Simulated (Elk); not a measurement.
# ZnS: 7 runs along one coordinate

System: ZnS (F-43m, 2 atoms in the cell).
Method: Kohn-Sham DFT of a periodic cell, PBEsol, APW+lo converged, no spin polarisation (Elk 11.2.3 (patched build)).

The 7 runs differ only in the geometry, by an even scaling of the cell at fixed fractional positions. The structure derives from an entry of the Crystallography Open Database.

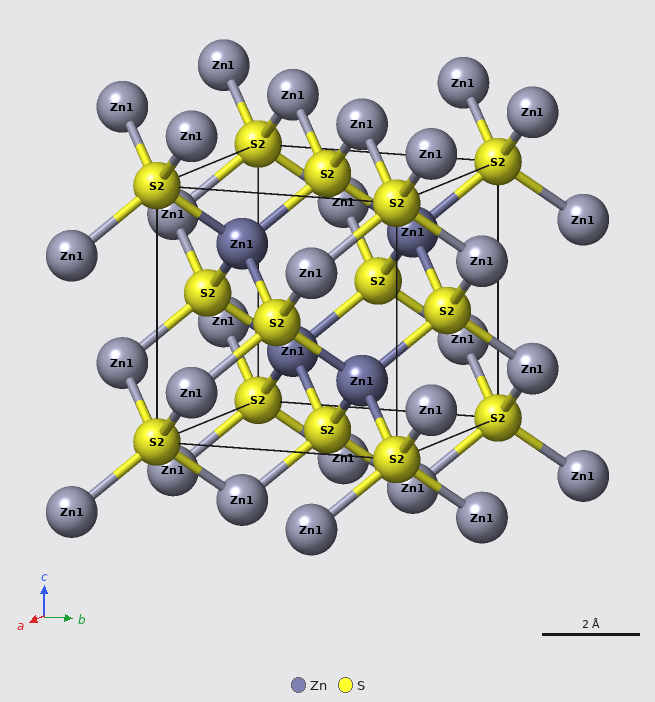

Figure 1. The structure of run 4 (ball-and-stick view of the cell 4 times as large as that of the calculation, set on its symmetry axes, seen slightly off an axis; neighbours outside the cell are drawn fainter; atoms are numbered from 1 in the order of the input). An atom can appear more than once, as a periodic image.

## Input of run 4
```
tasks
  0

xctype
  22

rgkmax
  10.0

gmaxvr
  20.0

lmaxapw
  10

lmaxo
  8

nrmtscf
  1.5

nxlo
  2

lorbcnd
  .true.

nempty
  8

epspot
  1e-06

epsengy
  1e-05

maxscl
  120

stype
  3

swidth
  0.001837466

tforce
  .true.

sppath
  './'

avec
  0.00000000000 5.10603998874 5.10603998874
  5.10603998874 0.00000000000 5.10603998874
  5.10603998874 5.10603998874 0.00000000000

atoms
  2
  'Zn.in'
  1
  0.7500000000 0.7500000000 0.7500000000   0.000 0.000 0.000
  'S.in'
  1
  0.0000000000 0.0000000000 0.0000000000   0.000 0.000 0.000

ngridk
  9 9 9
```

Command:
```bash
OMP_NUM_THREADS=2 elk
```

Run 6 differs from it as follows:
```diff
-  0.00000000000 5.10603998874 5.10603998874
-  5.10603998874 0.00000000000 5.10603998874
-  5.10603998874 5.10603998874 0.00000000000
+  0.00000000000 5.17323243083 5.17323243083
+  5.17323243083 0.00000000000 5.17323243083
+  5.17323243083 5.17323243083 0.00000000000
```

## Results, with one run withheld

| run | volume per atom (Å³) | free energy per atom, from the lowest run given (meV) | gap on the mesh (eV) |
| --- | --- | --- | --- |
| 1 | 18.543 | 6.01 | 2.24 |
| 2 | 18.938 | 0.83 | 2.15 |
| 3 | 19.332 | 0.00 | 2.06 |
| 4 | 19.727 | 3.02 | 1.97 |
| 5 | 20.121 | 9.48 | 1.89 |
| 6 | 20.516 | ? | ? |
| 7 | 20.910 | 31.37 | 1.73 |

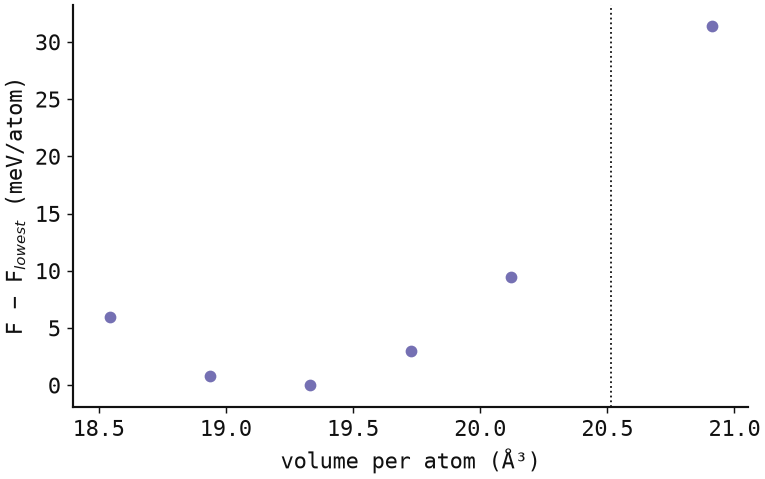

Figure 2. Free energy per atom of the runs given; the dotted line marks run 6.

Estimate the energy of run 6 from the others.

A cubic polynomial in V^(−2/3) (the Birch–Murnaghan form), fitted to the 6 runs given, misses them by at most 0.01 meV per atom. With x = V^(−2/3) − 0.13770 Å⁻², it reads F = 1.383 − 1844.1 x + 5.4338e+05 x² + 9.0065e+05 x³ (meV per atom). At run 6 it gives 19.06 meV per atom, and the run itself gives 19.04. The fit has its minimum at 19.216 Å³ per atom, where V d²F/dV² gives 78.9 GPa: the bulk modulus at this level, since symmetry fixes the shape and the positions. The gap on the mesh goes, without turning, from 2.24 eV in run 1 to 1.73 eV in run 7; run 6 has 1.81 eV. These are gaps of this functional on this mesh, which can miss the band edges; they aren't the measured gap.

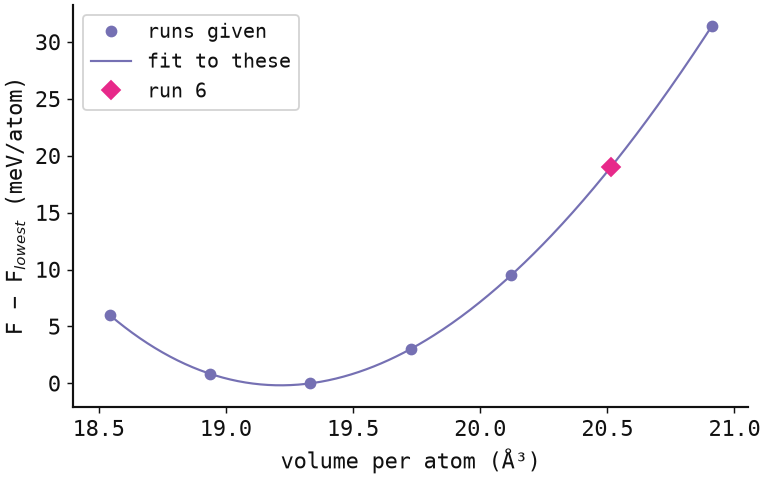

Figure 3. The fit and the withheld run.

## End of the output (run 6)
```
[...]
 interstitial                :    3.732764124
 muffin-tins (core leakage)
  species : 1 (Zn)
   atom 1                    :    28.43789153     (  0.3404146054E-03)
  species : 2 (S)
   atom 1                    :    13.82934434     (  0.3043455485E-03)
 total in muffin-tins        :    42.26723588
 total calculated charge     :    45.99939683
 total charge                :    46.00000000
 error                       :   0.6031671018E-03

┌──────────────────────────────┐
│ Self-consistent loop stopped │
└──────────────────────────────┘

Warning : core states of species 1 leak from the muffin-tin :   0.3404146054E-03

Warning : core states of species 2 leak from the muffin-tin :   0.3043455485E-03

Wrote STATE.OUT

Warning : forces can be off the total's slope at a low rgkmax or by a GGA

Forces :
 species :    1 (Zn)
  atom :    1
   Hellmann-Feynman          :     0.00000000    0.00000000   -0.00000000
   IBS                       :    -0.00000000   -0.00000000    0.00000000
   total force               :    -0.00000000   -0.00000000    0.00000000
   total magnitude           :     0.00000000
 species :    2 (S)
  atom :    1
   Hellmann-Feynman          :    -0.00000000    0.00000000   -0.00000000
   IBS                       :     0.00000000    0.00000000    0.00000000
   total force               :     0.00000000    0.00000000    0.00000000
   total magnitude           :     0.00000000
```

The program warns: core states of species 1 leak from the muffin-tin; core states of species 2 leak from the muffin-tin; forces can be off the total's slope: 2 to 8 per cent in diamond at rgkmax 7 and under, 4e-4 Ha/bohr in iron by PBE: check them with a larger rgkmax.

Timing: 7 timed runs behind this (PBEsol equation of state; inputs of 2 atoms) needed 3 to 3.5 min of wall time each (median 3.2 min), on 2 threads of Arm Neoverse V2. The hosts were shared with other jobs, which can slow a run.
